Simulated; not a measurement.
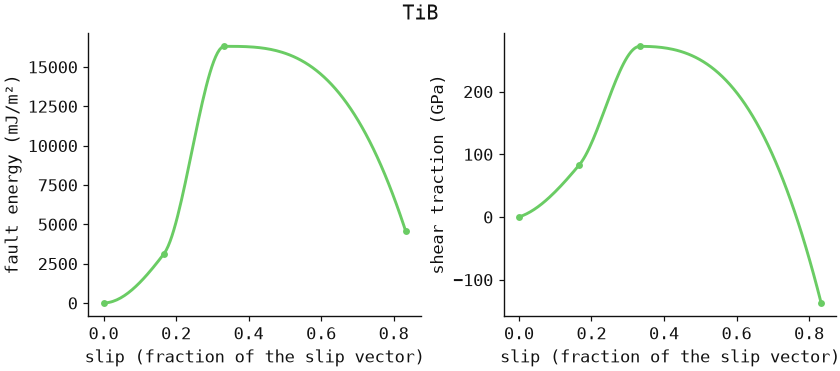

The picture above shows the fault energy and shear traction against slip for TiB, space group Pnma (No. 62).

The given structure:
```xyz
16
Lattice="0.0000 -3.0524 0.0000 0.0000 0.0000 -4.5678 12.2277 0.0000 0.0000" Properties=species:S:1:pos:R:3 pbc="T T T"
Ti    0.4513   -2.2893   -4.0090
Ti    6.5651   -2.2893   -4.0090
Ti    4.3946   -0.7631   -0.5588
Ti   10.5085   -0.7631   -0.5588
Ti    1.3376   -0.7631   -1.7251
Ti    7.4515   -0.7631   -1.7251
Ti    3.5082   -2.2893   -2.8427
Ti    9.6221   -2.2893   -2.8427
B    11.7764   -2.2893   -1.8326
B     5.6625   -2.2893   -1.8326
B     5.2972   -0.7631   -2.7352
B    11.4111   -0.7631   -2.7352
B     2.2403   -0.7631   -4.1165
B     8.3542   -0.7631   -4.1165
B     2.6056   -2.2893   -0.4513
B     8.7194   -2.2893   -0.4513
```

How it was computed, with an electronic-structure code: rigid slide of a crystal across a plane by tilting cell vector c, one fault a cell, unrelaxed, by plane-wave density functional theory with PAW datasets, free energies less that of the undisturbed cell; scalar-relativistic. Level: PBE, no spin polarisation.

- wave cutoff: 420 eV
- k mesh: 13×9×4
- occupations: Gaussian
- smearing width: 0.15 eV
- k shift: (0, 0, 0) (mesh steps)
- start: relaxed
- height of the cut: 0 (fraction of cell vector c)
- slip vector: (0, 1) (multiples of cell vectors a and b)

How high is the barrier to slip, and is there a metastable fault?

The highest fault energy among the points, a lower bound to the barrier to rigid slip along this vector, is 16300 mJ/m² at slip 0.333; no local minimum, hence no metastable fault, shows among the points.

Read off the course of the shear traction.

It goes from 0 GPa at slip 0.0000 to −137 GPa at 0.8333, not monotonically, with a high of 272 GPa at 0.3333.

Keep in mind: atoms far too close at some points of the scan.

Time and hardware: 4 of the runs behind this (PBE single point; inputs of 16 atoms) took 37 s to 1.7 min of wall time each, on 2 threads of AMD EPYC 7B13 (Zen 3). Launch command: `dft run input.yaml --threads 2 --pin off --max-ram 5120MiB --backend cpu --events-out ev --progress --plain --runs-dir out`. The hosts were shared, so the times are rough. The program was a development build.
